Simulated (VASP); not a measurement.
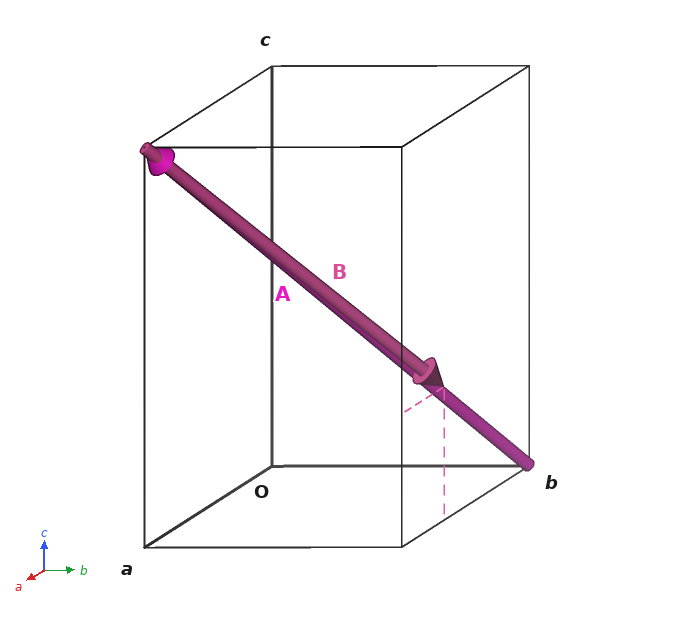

For TiS2, an entry of the Crystallography Open Database, as set up for an electronic-structure calculation: each arrow starts at a corner of the unit cell and ends on its surface; where a tip isn't a corner, dashed lines run from it parallel to the axes. Geometry calculated from the standardised cell; symmetry tolerance 0.002 Å.

a = 3.412 Å, b = 3.412 Å, c = 5.695 Å, α = 90.00°, β = 90.00°, γ = 120.00°.

### Index the directions.

Arrow A runs from (0, 1, 0) to (1, 0, 1), so [1 −1 1], in four indices [1 −1 0 1]; Arrow B runs from (1, 0, 1) to (2/3, 1, 1/3), so [−1 3 −2], in four indices [−5 7 −2 −6].

### How long is the vector ua + vb + wc in each case, and what angles do the directions make?

A 8.207 Å; B 16.765 Å. A–B: 168.3°.

### In P-3m1 (No. 164), how many directions are equivalent to A (Laue class -3m, both senses counted)?

6.

The PBE single point behind this (3 atoms in its input) took 49 s of wall time on one MPI rank of Intel Xeon Platinum 8488C (Sapphire Rapids). The command was `mpirun -np 1 vasp_std > vasp.out`. The host was shared with other jobs.
